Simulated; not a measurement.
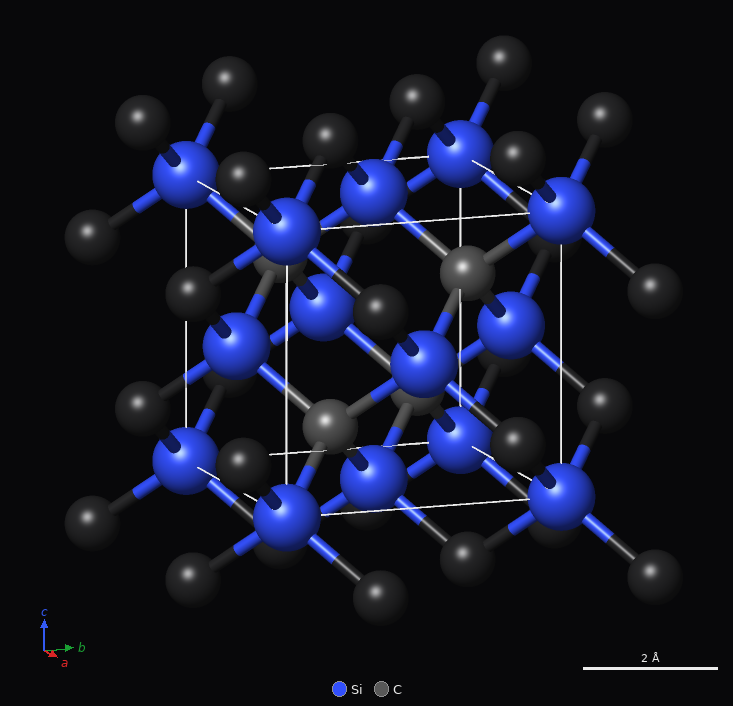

An orthographic ball-and-stick view of the structure, slightly off an axis. The parallelepiped is the conventional unit cell. Atoms outside the box are added where they are bonded to one inside, in fainter colours.

The lattice constants are a = 4.38 Å, b = 4.38 Å, c = 4.38 Å, α = 90.00°, β = 90.00°, γ = 90.00°.

Bonds shown: C–Si up to 2.17 Å (cut-off distances).

Q: Determine the stoichiometry.

A: SiC. The cell holds 4 Si, 4 C, counting shared atoms by their share.

Q: Determine the space group.

A: F-43m (No. 216), with Si on 4a and C on 4d.

Q: Structure type?

A: Zinc blende (sphalerite type).

It derives from a structure as deposited in the Crystallography Open Database. Earlier steps of the study, as a rule a relaxation of our own, may have changed the cell and positions, so they can lie some per cent off the listed ones. The program was used for an electronic-structure calculation on it.

Cost: the PBE phonon run behind this took 3.6 min on 2 threads of Arm Neoverse N1, with a peak memory of 0.77 GiB. Launch command: `dft run input.yaml --threads 2 --pin off --max-ram 5120MiB --backend cpu --events-out ev --progress --plain --runs-dir out`. The host was shared, and the program was a development build.
